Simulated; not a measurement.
System: In₈P₇C (cell charge −1, with a compensating background) (cell with a defect).

The calculation's input:

```
crystal:
  lattice:
    - [0.0, 5.9597881066, -5.9597881066]
    - [5.9597881066, 5.9597881066, 0.0]
    - [5.9597881066, 0.0, -5.9597881066]
  atoms:
    - { symbol: In, position: [0.0155119862, 0.0149599988, 0.4626836823] }
    - { symbol: In, position: [0.0058753465, 0.4991610303, 0.4981145601] }
    - { symbol: In, position: [0.4993780857, 0.0056449633, 0.4979610746] }
    - { symbol: In, position: [0.4994432508, 0.4992778841, 0.4978450455] }
    - { symbol: In, position: [0.0135805422, 0.0160040027, 1.0105204502] }
    - { symbol: In, position: [0.0166029446, 0.4603261249, 1.0132461481] }
    - { symbol: In, position: [0.4604191969, 0.0149427112, 1.0130114901] }
    - { symbol: In, position: [0.4995613703, 0.4991743536, 1.0045262133] }
    - { symbol: C, position: [0.1285926764, 0.1261304662, 0.1210690826] }
    - { symbol: P, position: [0.1232759259, 0.6286078081, 0.1213609511] }
    - { symbol: P, position: [0.6289309257, 0.1229017983, 0.1212166811] }
    - { symbol: P, position: [0.6293105037, 0.6290307748, 0.121098555] }
    - { symbol: P, position: [0.1230145958, 0.1228028501, 0.6274403489] }
    - { symbol: P, position: [0.1231250106, 0.6287523162, 0.6275747054] }
    - { symbol: P, position: [0.6288195215, 0.1230190475, 0.6273961672] }
    - { symbol: P, position: [0.6260673972, 0.6257935554, 0.6242821753] }
  host:
    lattice:
      - [0.0, 2.9798940533, 2.9798940533]
      - [2.9798940533, 0.0, 2.9798940533]
      - [2.9798940533, 2.9798940533, 0.0]
    atoms:
      - { symbol: In, position: [0.0, 0.0, 0.0] }
      - { symbol: P, position: [0.75, 0.75, 0.75] }
total_charge: -1
basis:
  ecutwfc: 420
  xc_grid: 2
kpoints:
  mp_grid: { grid: [3, 3, 3], shift: [0.0, 0.0, 0.0] }
hamiltonian:
  xc: pbe
scf:
  occupations: { method: gaussian, width: 0.02 }
output:
  forces: true
  stress: false
  eigenvalues: true
  charged_corrections:
    defect_position: [0.125, 0.125, 0.125]
    epsilon: [[15.0788, 0.0, 0.0], [0.0, 15.0788, 0.0], [0.0, 0.0, 15.0788]]
  write_density: true
  write_potential: true
  elf: true
  volumetric_format: npy
relax:
  adjacent_minimum: "off"
  f_tol: 0.025
  max_steps: 45
```

Command:

```sh
dft run input.yaml --threads 4 --pin off --max-ram 8192MiB --backend cpu --events-out ev --progress --plain --runs-dir out
```

The fields are those of the relaxed geometry.

Computed with an electronic-structure code, DFT PBE, scalar-relativistic, plane waves, PAW.

Question: What can the converged valence pseudo-density and electron localisation function tell about the bonding?

Answer: In–C (2.30 Å): ρ is about 0.5 e/Å³ halfway; the ELF peaks at about 0.85 in the valence shell of C, 0.7 Å from its nucleus, and is about 0.35 at the midpoint.
In–P (2.62 Å): ρ is about 0.4 e/Å³ halfway; the ELF peaks at about 0.90 in the valence shell of P, 0.8 Å from its nucleus, and is about 0.55 at the midpoint.
In–P (2.67 Å): ρ is about 0.37 e/Å³ halfway; the ELF peaks at about 0.90 in the valence shell of P, 0.8 Å from its nucleus, and is about 0.55 at the midpoint.

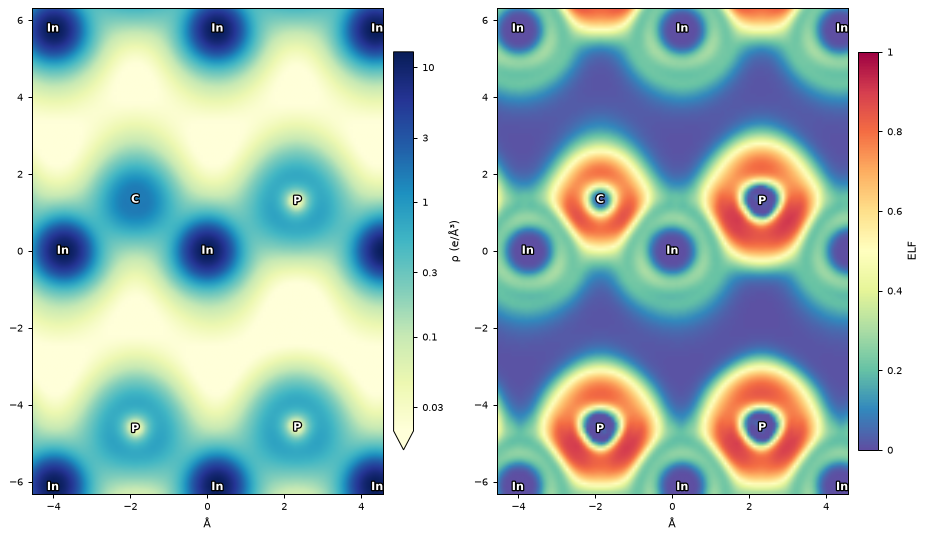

Computed valence pseudo-density and electron localisation function on the (11̄0) plane of the calculation cell, in this order. 

The density is the valence pseudo-density of a PAW calculation; it isn't the true density close to the nuclei.

The PBE relaxation behind this (16 atoms in its input) took 2.2 min of wall time on 4 threads of Intel Xeon at 2.1 GHz (Emerald Rapids), with a peak memory of 1.3 GiB. The machine was shared with other jobs. The program was a development build.
